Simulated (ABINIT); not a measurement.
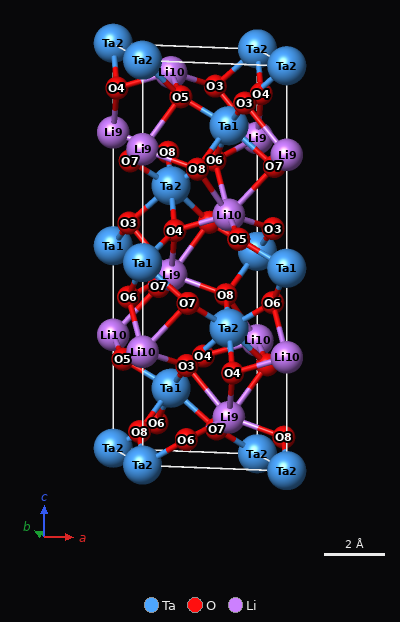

*The input geometry (ball-and-stick view of the cell 3 times as large as that of the calculation, set on its symmetry axes, seen slightly off an axis; atoms are numbered from 1 in the order of the input). An atom can appear more than once, as a periodic image.*

Near neighbours in the periodic cell (some may lie outside the picture): Ta has 6 O at 1.91 to 2.07 Å; O has 2 Li at 2.04 to 2.31 Å and 2 Ta at 1.91 to 2.07 Å; Li has 6 O at 2.04 to 2.31 Å.

# Band-structure run, with input and output: LiTaO3 (part 1 of 4)

System: LiTaO3 (R3c, 10 atoms in the cell).
Method: Kohn-Sham DFT of a periodic cell, LDA, JTH PAW LDA v2.0, no spin polarisation (ABINIT 10.8.3).

The structure derives from an entry of the Crystallography Open Database.

What the program printed
```
.Version 10.8.3 of ABINIT
 DATASET    1 : space group R3 c (#161); Bravais hR (rhombohedral)
================================================================================
 Values of the parameters that define the memory need for DATASET  1.
     intxc =       0    ionmov =       0      iscf =      17    lmnmax =      18
     lnmax =       6     mgfft =      48  mpssoang =       3    mqgrid =    3001
     natom =      10  nloc_mem =       2    nspden =       1   nspinor =       1
    nsppol =       1      nsym =       6    n1xccc =       1    ntypat =       3
    occopt =       3   xclevel =       1
       mpw =        3776          nfft =      110592          nkpt =          32
 PAW method is used; the additional fine FFT grid is defined by:
   mgfftf=        64    nfftf =    262144
================================================================================
================================================================================

 DATASET    2 : space group R3 c (#161); Bravais hR (rhombohedral)
================================================================================
 Values of the parameters that define the memory need for DATASET  2.
     intxc =       0    ionmov =       0      iscf =      -2    lmnmax =      18
     lnmax =       6     mgfft =      48  mpssoang =       3    mqgrid =    3001
     natom =      10  nloc_mem =       2    nspden =       1   nspinor =       1
    nsppol =       1      nsym =       6    n1xccc =       1    ntypat =       3
    occopt =       3   xclevel =       1
       mpw =        3773          nfft =      110592          nkpt =          12
 PAW method is used; the additional fine FFT grid is defined by:
   mgfftf=        64    nfftf =    262144
================================================================================
================================================================================

--------------------------------------------------------------------------------
------------- Echo of variables that govern the present computation ------------
--------------------------------------------------------------------------------
 -outvars: echo values of preprocessed input variables --------
            acell      1.8897261259E+00  1.8897261259E+00  1.8897261259E+00 Bohr
              amu      1.80947900E+02  1.59994000E+01  6.94100000E+00
             ecut      2.30000000E+01 Hartree
           enunit           1
           getden1          0
           getden2          1
             iscf1         17
             iscf2         -2
              ixc           7
           jdtset        1    2
           kptopt1          1
           kptopt2         -2
         kptrlatt        6    0    0      0    6    0      0    0    6
          kptrlen1     5.84378907E+01
          kptrlen2     3.00000000E+01
            natom          10
            nband1         41
            nband2         47
           nbdbuf1          0
           nbdbuf2          4
           ndtset           2
           ndivsm1          0
           ndivsm2          5
            ngfft          48      48      48
          ngfftdg          64      64      64
             nkpt1         32
             nkpt2         12
            nstep         100
             nsym           6
           ntypat           3
           occopt           3
        pawecutdg      4.50000000E+01 Hartree
          pawovlp      3.0000000000E+01
        prtebands           0
           prteig1          0
           prteig2          1
            prtwf           0
            rprim      2.5770000000E+00  1.4878316437E+00  4.5943333333E+00
                      -2.5770000000E+00  1.4878316437E+00  4.5943333333E+00
                       0.0000000000E+00 -2.9756632874E+00  4.5943333333E+00
           shiftk1     0.00000000E+00  0.00000000E+00  0.00000000E+00
           shiftk2     5.00000000E-01  5.00000000E-01  5.00000000E-01
          spgroup         161
           tolvrs1     1.00000000E-09
           tolvrs2     0.00000000E+00
           tolwfr1     0.00000000E+00
           tolwfr2     1.00000000E-11
           tsmear      1.83747000E-03 Hartree
            typat      1  1  2  2  2  2  2  2  3  3
           useylm           1
           xangst     -1.9863283654E-16 -5.0313562340E-17  6.8790953000E+00
                       4.6552576293E-16 -3.8067855186E-16  1.3770595300E+01
                      -1.6422447900E+00  2.2080909424E-01  5.9294466000E+00
                       1.0123486800E+00  1.3118211603E+00  5.9294466000E+00
                       6.2989611000E-01 -1.5326302545E+00  5.9294466000E+00
                       1.5646513200E+00 -1.7601048345E-01  8.2266132666E+00
                      -6.2989611000E-01  1.4430330329E+00  8.2266132666E+00
                      -9.3475521000E-01 -1.2670225495E+00  8.2266132666E+00
                      -1.5849362530E-18  2.5156781170E-17  3.0212336000E+00
                       9.0364716325E-17  1.9033927593E-16  9.9127335999E+00
            xcart     -3.7536166068E-16 -9.5078853242E-17  1.2999606111E+01
                       8.7971619649E-16 -7.1937820502E-16  2.6022653708E+01
                      -3.1033928848E+00  4.1726871423E-01  1.1205030152E+01
                       1.9130617491E+00  2.4789827190E+00  1.1205030152E+01
                       1.1903311357E+00 -2.8962514333E+00  1.1205030152E+01
                       2.9567624773E+00 -3.3261160901E-01  1.5546046018E+01
                      -1.1903311357E+00  2.7269372228E+00  1.5546046018E+01
                      -1.7664313417E+00 -2.3943256138E+00  1.5546046018E+01
                      -2.9950954452E-18  4.7539426621E-17  5.7093040663E+00
                       1.7076456530E-16  3.5968910251E-16  1.8732351663E+01
             xred      4.9910000000E-01  4.9910000000E-01  4.9910000000E-01
                       9.9910000000E-01  9.9910000000E-01  9.9910000000E-01
                       1.3630000000E-01  7.7357000000E-01  3.8073000000E-01
                       7.7357000000E-01  3.8073000000E-01  1.3630000000E-01
                       3.8073000000E-01  1.3630000000E-01  7.7357000000E-01
                       8.8073000000E-01  2.7357000000E-01  6.3630000000E-01
                       6.3630000000E-01  8.8073000000E-01  2.7357000000E-01
                       2.7357000000E-01  6.3630000000E-01  8.8073000000E-01
                       2.1920000000E-01  2.1920000000E-01  2.1920000000E-01
                       7.1920000000E-01  7.1920000000E-01  7.1920000000E-01
            znucl       73.00000    8.00000    3.00000

================================================================================

 chkinp: Checking input parameters for consistency, jdtset=   1.

 chkinp: Checking input parameters for consistency, jdtset=   2.

================================================================================
== DATASET  1 ==================================================================

--- !DatasetInfo
iteration_state: {dtset: 1, }
dimensions: {natom: 10, nkpt: 32, mband: 41, nsppol: 1, nspinor: 1, nspden: 1, mpw: 3776, }
cutoff_energies: {ecut:  23.0, pawecutdg:  45.0, }
electrons: {nelect:   6.80000000E+01, charge:   0.00000000E+00, occopt:   3.00000000E+00, tsmear:   1.83747000E-03, }
meta: {optdriver: 0, ionmov: 0, optcell: 0, iscf: 17, paral_kgb: 0, }
...

 Exchange-correlation functional for the present dataset will be:
  LDA: Perdew-Wang 92 LSD fit to Ceperley-Alder data - ixc=7
  J.P.Perdew and Y.Wang, PRB 45, 13244 (1992)

 Real(R)+Recip(G) space primitive vectors, cartesian coordinates (Bohr,Bohr^-1):
 R(1)=  4.8698242  2.8115943  8.6820317  G(1)=  0.1026731  0.0592783  0.0383935
 R(2)= -4.8698242  2.8115943  8.6820317  G(2)= -0.1026731  0.0592783  0.0383935
 R(3)=  0.0000000 -5.6231887  8.6820317  G(3)=  0.0000000 -0.1185567  0.0383935
 Unit cell volume ucvol=  7.1324472E+02 bohr^3
 Angles (23,13,12)=  5.61709503E+01  5.61709503E+01  5.61709503E+01 degrees

 Coarse grid specifications (used for wave-functions):

 getcut: wavevector=  0.0000  0.0000  0.0000  ngfft=  48  48  48
         ecut(hartree)=     23.000   => boxcut(ratio)=   2.14996

 Fine grid specifications (used for densities):

 getcut: wavevector=  0.0000  0.0000  0.0000  ngfft=  64  64  64
         ecut(hartree)=     45.000   => boxcut(ratio)=   2.04897

--- Pseudopotential description ------------------------------------------------
- pspini: atom type   1  psp file is ./Ta.LDA_PW-JTH.xml
 Pseudopotential format is: paw10
 basis_size (lnmax)=  6 (lmn_size= 18), orbitals=   0   0   1   1   2   2
 Spheres core radius: rc_sph= 2.41973345
 Shapefunction is SIN type: shapef(r)=[sin(pi*r/rshp)/(pi*r/rshp)]**2
 Radius for shape functions =  2.11065461
 Compensation charge density is not taken into account in XC energy/potential

- pspini: atom type   2  psp file is ./O.LDA_PW-JTH.xml
 Pseudopotential format is: paw10
 basis_size (lnmax)=  4 (lmn_size=  8), orbitals=   0   0   1   1
 Spheres core radius: rc_sph= 1.41465230
 Shapefunction is SIN type: shapef(r)=[sin(pi*r/rshp)/(pi*r/rshp)]**2
 Radius for shape functions =  1.20231231
 Compensation charge density is not taken into account in XC energy/potential

- pspini: atom type   3  psp file is ./Li.LDA_PW-JTH.xml
 Pseudopotential format is: paw10
 basis_size (lnmax)=  5 (lmn_size=  9), orbitals=   0   0   0   1   1
 Spheres core radius: rc_sph= 1.60264751
 Shapefunction is BESSEL type: shapef(r,l)=aa(1,l)*jl(q(1,l)*r)+aa(2,l)*jl(q(2,l)*r)
 Radius for shape functions =  1.30023672
 Compensation charge density is not taken into account in XC energy/potential

   1.29650171E+04                                ecore*ucvol(ha*bohr**3)
--------------------------------------------------------------------------------

================================================================================

--- !BeginCycle
iteration_state: {dtset: 1, }
solver: {iscf: 17, nstep: 100, nline: 4, wfoptalg: 10, }
tolerances: {tolvrs: 1.00E-09, }
...

     iter   Etot(hartree)      deltaE(h)  residm     nres2
 ETOT  1  -224.24463080324    -2.242E+02 6.815E+00 1.302E+01
 ETOT  2  -230.99257441183    -6.748E+00 1.102E-01 1.146E+02
 ETOT  3  -231.08056355363    -8.799E-02 7.474E-02 1.601E+02
 ETOT  4  -230.82907531024     2.515E-01 3.762E-02 4.420E+01
 ETOT  5  -230.74750410759     8.157E-02 9.385E-03 1.143E+00
 ETOT  6  -230.75559421070    -8.090E-03 4.123E-02 2.714E-01
 ETOT  7  -230.75560539162    -1.118E-05 1.527E-02 3.557E-01
 ETOT  8  -230.75525361296     3.518E-04 4.910E-03 1.387E-02
 ETOT  9  -230.75527387270    -2.026E-05 7.820E-04 5.672E-03
 ETOT 10  -230.75527062805     3.245E-06 4.516E-04 2.998E-03
 ETOT 11  -230.75526608068     4.547E-06 4.043E-04 1.119E-04
 ETOT 12  -230.75526688062    -7.999E-07 2.529E-04 1.260E-04
 ETOT 13  -230.75526678846     9.216E-08 2.366E-04 3.613E-05
 ETOT 14  -230.75526674613     4.234E-08 1.469E-04 2.840E-07
 ETOT 15  -230.75526674760    -1.473E-09 2.263E-04 1.060E-07
 ETOT 16  -230.75526674758     1.572E-11 1.090E-04 2.703E-08
 ETOT 17  -230.75526674756     2.248E-11 2.439E-04 1.329E-09
 ETOT 18  -230.75526674756    -1.307E-12 1.053E-04 1.397E-10

 At SCF step   18       nres2   =  1.40E-10 < tolvrs=  1.00E-09 =>converged.

 Cartesian components of stress tensor (hartree/bohr^3)
  sigma(1 1)=  2.34881174E-04  sigma(3 2)=  0.00000000E+00
  sigma(2 2)=  2.34881174E-04  sigma(3 1)=  0.00000000E+00
  sigma(3 3)=  2.24075789E-04  sigma(2 1)=  0.00000000E+00

--- !ResultsGS
iteration_state: {dtset: 1, }
comment   : Summary of ground state results
lattice_vectors:
- [  4.8698242,   2.8115943,   8.6820317, ]
- [ -4.8698242,   2.8115943,   8.6820317, ]
- [  0.0000000,  -5.6231887,   8.6820317, ]
lattice_lengths: [  10.34398,   10.34398,   10.34398, ]
lattice_angles: [ 56.171,  56.171,  56.171, ] # degrees, (23, 13, 12)
lattice_volume:   7.1324472E+02
convergence: {deltae: -1.307E-12, res2:  1.397E-10, residm:  1.053E-04, diffor: null, }
etotal    :  -2.30755267E+02
entropy   :   0.00000000E+00
fermie    :   4.45731055E-02
cartesian_stress_tensor: # hartree/bohr^3
- [  2.34881174E-04,   0.00000000E+00,   0.00000000E+00, ]
- [  0.00000000E+00,   2.34881174E-04,   0.00000000E+00, ]
- [  0.00000000E+00,   0.00000000E+00,   2.24075789E-04, ]
pressure_GPa:  -6.8045E+00
xred      :
- [  4.9910E-01,   4.9910E-01,   4.9910E-01, Ta]
- [  9.9910E-01,   9.9910E-01,   9.9910E-01, Ta]
- [  1.3630E-01,   7.7357E-01,   3.8073E-01,  O]
- [  7.7357E-01,   3.8073E-01,   1.3630E-01,  O]
- [  3.8073E-01,   1.3630E-01,   7.7357E-01,  O]
- [  8.8073E-01,   2.7357E-01,   6.3630E-01,  O]
- [  6.3630E-01,   8.8073E-01,   2.7357E-01,  O]
- [  2.7357E-01,   6.3630E-01,   8.8073E-01,  O]
- [  2.1920E-01,   2.1920E-01,   2.1920E-01, Li]
- [  7.1920E-01,   7.1920E-01,   7.1920E-01, Li]
cartesian_forces: # hartree/bohr
- [ -1.73625934E-20,  -1.96907981E-19,   2.59828529E-03, ]
- [ -1.73625934E-20,  -1.96907981E-19,   2.59828529E-03, ]
- [  1.86985270E-03,   1.70958914E-03,  -4.81273483E-04, ]
- [  5.45621279E-04,  -2.47413451E-03,  -4.81273483E-04, ]
- [ -2.41547397E-03,   7.64545365E-04,  -4.81273483E-04, ]
- [ -5.45621279E-04,  -2.47413451E-03,  -4.81273483E-04, ]
- [  2.41547397E-03,   7.64545365E-04,  -4.81273483E-04, ]
- [ -1.86985270E-03,   1.70958914E-03,  -4.81273483E-04, ]
- [  8.72369819E-20,   5.92821769E-20,  -1.15446485E-03, ]
- [  8.72369819E-20,  -1.46380906E-19,  -1.15446485E-03, ]
force_length_stats: {min:   1.15446485E-03, max:   2.59828529E-03, mean:   2.29788341E-03, }
...

 Integrated electronic density in atomic spheres:
 ------------------------------------------------
 Atom  Sphere_radius  Integrated_density
    1        2.41973         10.78188820
    2        2.41973         10.78188820
    3        1.41465          4.58412210
    4        1.41465          4.58412210
    5        1.41465          4.58412210
    6        1.41465          4.58412210
    7        1.41465          4.58412210
    8        1.41465          4.58412210
    9        1.60265          2.07616057
   10        1.60265          2.07616057

================================================================================

 ----iterations are completed or convergence reached----

 Mean square residual over all n,k,spin=   19.955E-08; max=  10.533E-05
 reduced coordinates (array xred) for   10 atoms
       0.499100000000      0.499100000000      0.499100000000
       0.999100000000      0.999100000000      0.999100000000
       0.136300000000      0.773570000000      0.380730000000
       0.773570000000      0.380730000000      0.136300000000
       0.380730000000      0.136300000000      0.773570000000
       0.880730000000      0.273570000000      0.636300000000
       0.636300000000      0.880730000000      0.273570000000
       0.273570000000      0.636300000000      0.880730000000
       0.219200000000      0.219200000000      0.219200000000
       0.719200000000      0.719200000000      0.719200000000
 rms dE/dt=  1.3902E-02; max dE/dt=  1.3980E-02; dE/dt below (all hartree)
    1      -0.022370593496     -0.022370593496     -0.022370593496
    2      -0.022370593496     -0.022370593496     -0.022370593496
    3      -0.009546291563      0.008665416356      0.013979575799
    4       0.008665416356      0.013979575799     -0.009546291563
    5       0.013979575799     -0.009546291563      0.008665416356
    6       0.013979575799      0.008665416356     -0.009546291563
    7      -0.009546291563      0.013979575799      0.008665416356
    8       0.008665416356     -0.009546291563      0.013979575799
    9       0.010210902304      0.010210902304      0.010210902304
   10       0.010210902304      0.010210902304      0.010210902304

 cartesian coordinates (angstrom) at end:
    1     -0.00000000000000    -0.00000000000000     6.87909529995009
    2      0.00000000000000    -0.00000000000000    13.77059529990009
    3     -1.64224479000000     0.22080909424152     5.92944659995698
    4      1.01234868000000     1.31182116025029     5.92944659995698
    5      0.62989611000000    -1.53263025449181     5.92944659995698
    6      1.56465132000000    -0.17601048344971     8.22661326660698
    7     -0.62989611000000     1.44303303290819     8.22661326660698
    8     -0.93475521000000    -1.26702254945848     8.22661326660698
    9     -0.00000000000000     0.00000000000000     3.02123359997808
   10      0.00000000000000     0.00000000000000     9.91273359992808

 cartesian forces (hartree/bohr) at end:
    1     -0.00000000000000    -0.00000000000000     0.00259828529479
    2     -0.00000000000000    -0.00000000000000     0.00259828529479
    3      0.00186985269614     0.00170958914169    -0.00048127348299
    4      0.00054562127867    -0.00247413450703    -0.00048127348299
    5     -0.00241547397480     0.00076454536535    -0.00048127348299
    6     -0.00054562127867    -0.00247413450703    -0.00048127348299
    7      0.00241547397480     0.00076454536535    -0.00048127348299
    8     -0.00186985269614     0.00170958914169    -0.00048127348299
    9      0.00000000000000     0.00000000000000    -0.00115446484583
   10      0.00000000000000    -0.00000000000000    -0.00115446484583
 frms,max,avg= 1.3671352E-03 2.5982853E-03   0.000E+00  0.000E+00 -2.163E-05 h/b
```

The LDA band structure behind this (10 atoms in its input) took 5.6 min on one thread of Intel Xeon 6975P-C (Granite Rapids). The command was `abinit run.abi > log 2>&1`. The host was shared with other jobs, which can slow a run.
